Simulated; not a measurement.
## In₁₆H₃C₂N₁₇: single-point calculation (part 2 of 2)

In₁₆H₃C₂N₁₇ (slab, 38 atoms in the cell); DFT PBE+D3(BJ), scalar-relativistic, plane waves, PAW, no spin polarisation; cutoff 420 eV, 3×3×1 k-mesh, Gaussian smearing of 0.1 eV. The structure derives from an entry of the Crystallography Open Database. It belongs to a series of runs on one base structure; here: the whole at its places in the relaxed adsorbed structure.

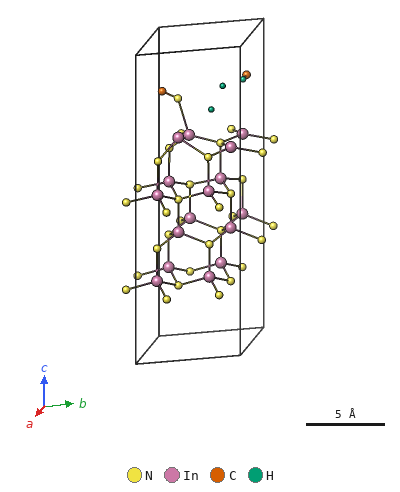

The input geometry (ball-and-stick view of the cell of the calculation, with the vacuum cut short, seen slightly off an axis; bonded neighbours outside the cell are drawn too).

### What the program printed, continued
```
--- Per-component energies (eV) ---
  E_band       = -2639.308490
  E_kinetic    = 6292.404641
  E_local      = -345925.430180  (includes V_loc(G=0)·N_el)
  E_nonlocal   = 6746.362418
  E_hartree    = 169207.296019
  E_xc         = -4562.725501
  E_vxc        = -3007.725458  (∫ρ·V_xc dr)
  E_paw        = -68874.827234  (= ΣΔE_a)
  E_vpaw       = -5244.433697  (= ΣTr[D̂ρ^β])
  E_aug_tail   = -0.001993  (compensation charges beyond the density's cutoff)
  E_efield     = 0.102214  (sawtooth field / dipole correction)
  E_vefield    = 84.945267  (∫n·V_field dr)
  E_ewald      = 140487.560428
  E_disp       = -6.928215  (pairwise vdW)
  E_smearing   = -0.120417  (= −TS)
  E_closure    = 0.000000  (closes the sum)
  Σ components = -96636.307819   (vs F -96636.307819, Δ=0.00e0)
--- Forces (eV/Å), atoms counted from 1 ---
  atom   1  N      0.00198323     0.00845810     1.02886698
  atom   2  N      0.00441236    -0.00593382     1.02966828
  atom   3  N     -0.00231091     0.00395387     1.02948837
  atom   4  N     -0.00451636    -0.00841905     1.02865146
  atom   5  In    -0.00000941    -0.00162569    -1.61825950
  atom   6  In    -0.00033661     0.00170628    -1.68250205
  atom   7  In     0.00032536    -0.00151917    -1.60479934
  atom   8  In     0.00061652     0.00297535    -1.63742299
  atom   9  N     -0.02697651    -0.03969218     1.16962729
  atom  10  N     -0.00604999     0.01858152     1.29336783
  atom  11  N      0.02772521    -0.03335334     1.14693741
  atom  12  N      0.00711028     0.05496651     1.20487897
  atom  13  In    -0.01684990    -0.13313085    -0.59885442
  atom  14  In    -0.07241648     0.07482798    -0.47442957
  atom  15  In     0.01716485    -0.03223285    -0.80036671
  atom  16  In     0.07583457     0.09124759    -0.51216392
  atom  17  N     -0.00062048     0.00011300     0.00148220
  atom  18  N      0.00093215    -0.00099909    -0.00239101
  atom  19  N     -0.00065092     0.00150676     0.00016597
  atom  20  N     -0.00138503    -0.00065008     0.00106777
  atom  21  In    -0.00007000    -0.00226670    -0.00133249
  atom  22  In    -0.00325833    -0.00070607     0.00098082
  atom  23  In    -0.00041543     0.00122762    -0.00397588
  atom  24  In     0.00258281     0.00285228     0.00122281
  atom  25  N     -0.00020453     0.00047785    -0.00123767
  atom  26  N     -0.00021716     0.00173630     0.00163928
  atom  27  N     -0.00050989    -0.00051985    -0.00184480
  atom  28  N     -0.00015907    -0.00055172     0.00013525
  atom  29  In     0.00014399     0.00046934     0.00149106
  atom  30  In    -0.00034011    -0.00165881    -0.00126521
  atom  31  In    -0.00045366     0.00077586     0.00076498
  atom  32  In     0.00205827    -0.00153532    -0.00205350
  atom  33  C      0.00253590     0.02374601     0.00443196
  atom  34  C      0.01673284    -0.03121378     0.01830751
  atom  35  N     -0.00098298    -0.00457223     0.00088751
  atom  36  H     -0.03790208    -0.00684263     0.00086094
  atom  37  H      0.00779063     0.00711108    -0.03156657
  atom  38  H      0.00870109     0.01069559     0.00952512
  max |Σ_I F_I| component: 1.59e-5 eV/Å
--- Band table (eV; the first three rows and the last of 5) ---
  k-point 0: bands = ["-19.0596", "-15.3417", "-14.9968", "-14.7334", "-14.6517", "-14.6467", "-14.4129", "-14.3534", "-14.3289", "-14.2579", "-13.6067", "-13.5924", "-13.5800", "-13.5697", "-13.5530", "-13.5333", "-13.5075", "-13.5029", "-13.4890", "-13.4797", "-13.4514", "-13.4210", "-13.3857", "-13.3492", "-13.2347", "-13.0266", "-13.0092", "-13.0026", "-12.9425", "-12.9383", "-12.9231", "-12.8684", "-12.8595", "-12.8152", "-12.8128", "-12.7727", "-12.7592", "-12.7015", "-12.6863", "-12.6065",
      "-12.5897", "-12.5864", "-12.4765", "-12.4641", "-12.3683", "-12.3676", "-12.3667", "-12.2573", "-12.2530", "-12.2320", "-12.2315", "-12.2269", "-12.1874", "-12.1829", "-12.1759", "-12.1683", "-12.1034", "-12.0930", "-12.0842", "-12.0783", "-12.0590", "-12.0529", "-12.0512", "-11.9575", "-11.9504", "-11.8943", "-11.8510", "-11.8454", "-11.3432", "-11.3304", "-11.3249", "-11.3130", "-11.3129", "-11.3039", "-11.1859", "-11.1547", "-11.1538", "-11.1514", "-11.1356", "-11.1346",
      "-11.1326", "-11.0814", "-11.0674", "-11.0175", "-11.0174", "-10.9602", "-10.9587", "-10.9564", "-10.6934", "-10.6766", "-10.6106", "-9.8985", "-9.8704", "-9.8581", "-9.8506", "-8.9842", "-8.9836", "-8.9834", "-8.8115", "-7.4565", "-7.3087", "-6.1986", "-5.3600", "-5.1055", "-5.0453", "-4.8479", "-4.7984", "-4.7302", "-4.6552", "-4.4847", "-4.1431", "-3.9509", "-3.9432", "-3.8862", "-2.9357", "-2.8636", "-2.8544", "-2.8521", "-2.1797", "-2.1255",
      "-2.0693", "-1.9376", "-1.7801", "-1.7299", "-1.4967", "-1.1842", "-1.1743", "-1.1664", "-1.0962", "-1.0778", "-1.0652", "-0.3795", "-0.3637", "-0.3537", "-0.3426", "-0.3337", "-0.3300", "-0.3215", "-0.3162", "-0.1537", "0.0651", "0.0754", "0.8116", "0.8120", "0.8716", "0.8725", "0.8732", "1.2117", "1.5053", "1.5088", "1.5091", "1.8377", "1.9731", "1.9731", "2.3903", "2.4882", "2.6793", "2.9378", "3.0802", "3.1935",
      "3.3857", "3.5908", "3.5942", "3.8567", "4.1625", "4.3320", "4.4383", "4.5713", "4.6487", "4.9637", "5.0048", "5.0244", "5.0936", "5.5382", "5.8857", "5.9808", "6.0478", "6.0920", "6.1776", "6.2189", "6.3405", "6.3525", "6.4307", "6.5729", "6.6193", "6.8028", "6.9197", "7.0872", "7.1259", "7.1471"]
  k-point 1: bands = ["-19.0594", "-15.3426", "-14.9712", "-14.7087", "-14.6486", "-14.6377", "-14.3954", "-14.3257", "-14.3075", "-14.2470", "-13.6113", "-13.6092", "-13.5847", "-13.5623", "-13.5515", "-13.5215", "-13.5122", "-13.4932", "-13.4714", "-13.4587", "-13.4464", "-13.4114", "-13.4090", "-13.3732", "-13.2850", "-13.0492", "-12.9630", "-12.9589", "-12.9259", "-12.9169", "-12.8982", "-12.8745", "-12.8289", "-12.8267", "-12.7831", "-12.7752", "-12.7205", "-12.7144", "-12.6846", "-12.6559",
      "-12.6394", "-12.6090", "-12.4691", "-12.4642", "-12.3421", "-12.3404", "-12.3135", "-12.2650", "-12.2575", "-12.2379", "-12.2285", "-12.2072", "-12.1841", "-12.1740", "-12.1638", "-12.1527", "-12.1256", "-12.1130", "-12.0879", "-12.0782", "-12.0537", "-12.0445", "-11.9923", "-11.9734", "-11.9424", "-11.8852", "-11.8845", "-11.8155", "-11.6744", "-11.4340", "-11.3415", "-11.3279", "-11.3196", "-11.2553", "-11.2031", "-11.1661", "-11.1658", "-11.1596", "-11.1272", "-11.1247",
      "-11.1193", "-11.1049", "-11.0593", "-11.0185", "-11.0032", "-10.9992", "-10.9942", "-10.9515", "-10.9109", "-10.6307", "-10.5933", "-10.2807", "-9.8676", "-9.8529", "-9.6922", "-9.2376", "-8.9277", "-8.9264", "-8.8021", "-7.4547", "-7.3097", "-6.1217", "-5.0597", "-4.7270", "-4.6431", "-4.5696", "-4.4614", "-4.4248", "-4.3352", "-4.1798", "-3.8412", "-3.7065", "-3.6454", "-3.4223", "-2.9728", "-2.7172", "-2.6859", "-2.6183", "-2.5868", "-2.4630",
      "-2.2648", "-2.0992", "-2.0505", "-1.9161", "-1.7494", "-1.7397", "-1.5212", "-1.3613", "-1.1831", "-1.1757", "-1.1309", "-1.0287", "-0.9498", "-0.8819", "-0.8663", "-0.6585", "-0.3938", "-0.2397", "-0.1954", "-0.1913", "-0.1308", "-0.0774", "0.2349", "0.2352", "0.5022", "0.6744", "1.0017", "1.1317", "1.4362", "1.5158", "1.6022", "1.6039", "1.6802", "2.0196", "2.5412", "2.8750", "3.0226", "3.1880", "3.4232", "3.5128",
      "3.8095", "4.1745", "4.1915", "4.3402", "4.4873", "4.6036", "4.8385", "4.9154", "5.1393", "5.1927", "5.3420", "5.3902", "5.5383", "5.7437", "5.9005", "5.9688", "6.0171", "6.0804", "6.1657", "6.2774", "6.3453", "6.3715", "6.4467", "6.5518", "6.7181", "6.7851", "6.9507", "6.9935", "7.1141", "7.2708"]
  k-point 2: bands = ["-19.0596", "-15.3417", "-14.9686", "-14.7026", "-14.6547", "-14.6351", "-14.3946", "-14.3322", "-14.2976", "-14.2514", "-13.6376", "-13.6099", "-13.5773", "-13.5617", "-13.5336", "-13.5200", "-13.5090", "-13.4908", "-13.4809", "-13.4666", "-13.4519", "-13.4268", "-13.3853", "-13.3739", "-13.2812", "-13.0539", "-12.9692", "-12.9512", "-12.9218", "-12.9124", "-12.8964", "-12.8815", "-12.8306", "-12.8227", "-12.7961", "-12.7787", "-12.7394", "-12.6955", "-12.6737", "-12.6431",
      "-12.6353", "-12.6224", "-12.4814", "-12.4556", "-12.3417", "-12.3408", "-12.3135", "-12.2671", "-12.2540", "-12.2392", "-12.2297", "-12.2078", "-12.1806", "-12.1694", "-12.1659", "-12.1515", "-12.1265", "-12.1094", "-12.0919", "-12.0733", "-12.0632", "-12.0482", "-12.0015", "-11.9590", "-11.9373", "-11.8895", "-11.8863", "-11.8073", "-11.6782", "-11.4355", "-11.3395", "-11.3305", "-11.3234", "-11.2553", "-11.1877", "-11.1663", "-11.1658", "-11.1594", "-11.1274", "-11.1265",
      "-11.1193", "-11.1121", "-11.0593", "-11.0183", "-11.0024", "-11.0000", "-10.9943", "-10.9462", "-10.9153", "-10.6287", "-10.6023", "-10.2796", "-9.8654", "-9.8559", "-9.6917", "-9.2375", "-8.9276", "-8.9265", "-8.8096", "-7.4544", "-7.3143", "-6.1276", "-4.8863", "-4.7820", "-4.6609", "-4.5565", "-4.5178", "-4.4746", "-4.3784", "-4.1404", "-3.8178", "-3.6985", "-3.6646", "-3.4179", "-2.9754", "-2.6948", "-2.6743", "-2.6188", "-2.6056", "-2.4599",
      "-2.2597", "-2.1112", "-2.0635", "-1.9036", "-1.7702", "-1.7327", "-1.4830", "-1.3709", "-1.1915", "-1.1736", "-1.1247", "-1.0349", "-0.9370", "-0.8841", "-0.8594", "-0.6769", "-0.3960", "-0.2487", "-0.2013", "-0.1885", "-0.1309", "-0.0776", "0.2346", "0.2358", "0.5014", "0.6704", "0.9890", "1.1317", "1.4381", "1.5174", "1.6024", "1.6038", "1.6802", "2.1410", "2.5757", "2.7237", "2.9999", "3.2213", "3.4574", "3.5254",
      "3.8660", "4.1085", "4.2093", "4.3637", "4.4419", "4.6210", "4.8384", "4.9470", "5.1263", "5.1814", "5.3688", "5.4083", "5.5641", "5.6906", "5.9007", "5.9630", "5.9916", "6.0926", "6.1428", "6.2634", "6.3343", "6.4313", "6.4676", "6.5278", "6.5987", "6.7910", "6.8761", "7.0271", "7.1207", "7.1913"]
  k-point 4: bands = ["-19.0594", "-15.3426", "-14.9696", "-14.7026", "-14.6574", "-14.6311", "-14.3941", "-14.3337", "-14.2954", "-14.2530", "-13.6353", "-13.6129", "-13.5802", "-13.5588", "-13.5326", "-13.5179", "-13.5075", "-13.4953", "-13.4839", "-13.4678", "-13.4502", "-13.4257", "-13.3821", "-13.3742", "-13.2799", "-13.0545", "-12.9691", "-12.9513", "-12.9198", "-12.9139", "-12.8973", "-12.8804", "-12.8312", "-12.8246", "-12.7956", "-12.7806", "-12.7389", "-12.6938", "-12.6735", "-12.6427",
      "-12.6369", "-12.6209", "-12.4826", "-12.4555", "-12.3413", "-12.3412", "-12.3135", "-12.2666", "-12.2552", "-12.2393", "-12.2299", "-12.2079", "-12.1793", "-12.1690", "-12.1661", "-12.1509", "-12.1258", "-12.1101", "-12.0906", "-12.0751", "-12.0634", "-12.0498", "-12.0035", "-11.9552", "-11.9359", "-11.8909", "-11.8871", "-11.8064", "-11.6778", "-11.4359", "-11.3381", "-11.3321", "-11.3222", "-11.2552", "-11.1892", "-11.1663", "-11.1659", "-11.1593", "-11.1276", "-11.1255",
      "-11.1193", "-11.1104", "-11.0595", "-11.0181", "-11.0016", "-11.0009", "-10.9943", "-10.9489", "-10.9136", "-10.6250", "-10.6072", "-10.2795", "-9.8633", "-9.8580", "-9.6915", "-9.2375", "-8.9275", "-8.9266", "-8.8027", "-7.4568", "-7.3067", "-6.1405", "-4.8891", "-4.7906", "-4.6710", "-4.5640", "-4.5113", "-4.4867", "-4.3443", "-4.1501", "-3.8183", "-3.6973", "-3.6627", "-3.4139", "-2.9744", "-2.7002", "-2.6659", "-2.6184", "-2.6100", "-2.4509",
      "-2.2610", "-2.1075", "-2.0676", "-1.9065", "-1.7698", "-1.7384", "-1.4762", "-1.3696", "-1.1926", "-1.1728", "-1.1251", "-1.0359", "-0.9354", "-0.8826", "-0.8669", "-0.6754", "-0.3957", "-0.2485", "-0.2008", "-0.1886", "-0.1296", "-0.0770", "0.2345", "0.2358", "0.5011", "0.6717", "0.9940", "1.1316", "1.4385", "1.5169", "1.6024", "1.6038", "1.6802", "2.1102", "2.5601", "2.8193", "3.0635", "3.1701", "3.4328", "3.4783",
      "3.7558", "4.1322", "4.2013", "4.3182", "4.4576", "4.6378", "4.8236", "4.9438", "5.1263", "5.1715", "5.3679", "5.3930", "5.6021", "5.7981", "5.9213", "5.9466", "5.9977", "6.0551", "6.1311", "6.2711", "6.3491", "6.3955", "6.4708", "6.5716", "6.6538", "6.7903", "6.9176", "7.0659", "7.1456", "7.2118"]
```

### Summary

| quantity | value |
| --- | --- |
| outcome | converged |
| electrons treated | 304 |
| free energy | −96636.3078 eV |
| work function, top face | 2.02 eV |
| work function, bottom face | 7.03 eV |
| Fermi energy | 1.666 eV |
| gap on the k-point mesh | none (metallic) |
| work function (upper face) | 2.02 eV |
| largest force (length of the vector) | 1.683 eV/Å |
| hardware | 4 threads of Arm Neoverse V1, 24 GiB of memory available, shared host |
| wall time | 1.7 min (CPU time 6.5 min) |
| peak memory | 4.3 GiB |
